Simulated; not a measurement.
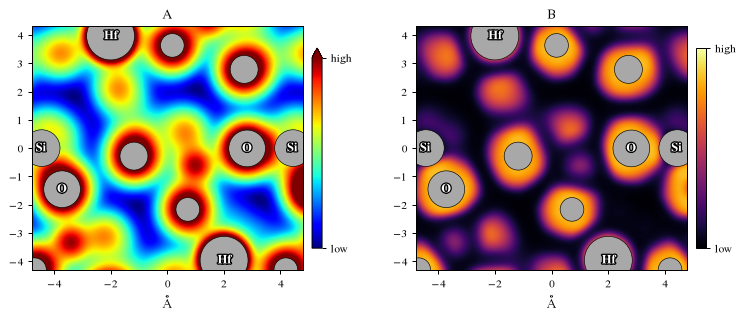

HfSiO4: 2 fields on the (111) plane of the conventional cell, with unlabelled colour scales. Grey discs cover the atomic cores.

Space group I4₁/amd; a cell that goes back to a database of computed crystals (as listed there, or changed since), not necessarily the ambient phase; started from the database structure prototype, which need not be the ambient phase.

Level of theory: DFT, r2SCAN, plane waves, PAW.

Match the panels to the quantities (electron localisation function and valence pseudo-density).

Answer. Panel A: valence pseudo-density. Panel B: electron localisation function. From the grid: Si–O (1.62 Å): ρ is about 1.3 e/Å³ halfway; the ELF peaks at about 0.85 between the atoms; a short, strongly polar bond.

Time and hardware: the r2SCAN relaxation behind this (12 atoms in its input) took 30 s of wall time on one NVIDIA H100 GPU, with 2 threads of AMD EPYC 7R13 (Zen 3). The host was shared, and the program was a development build.
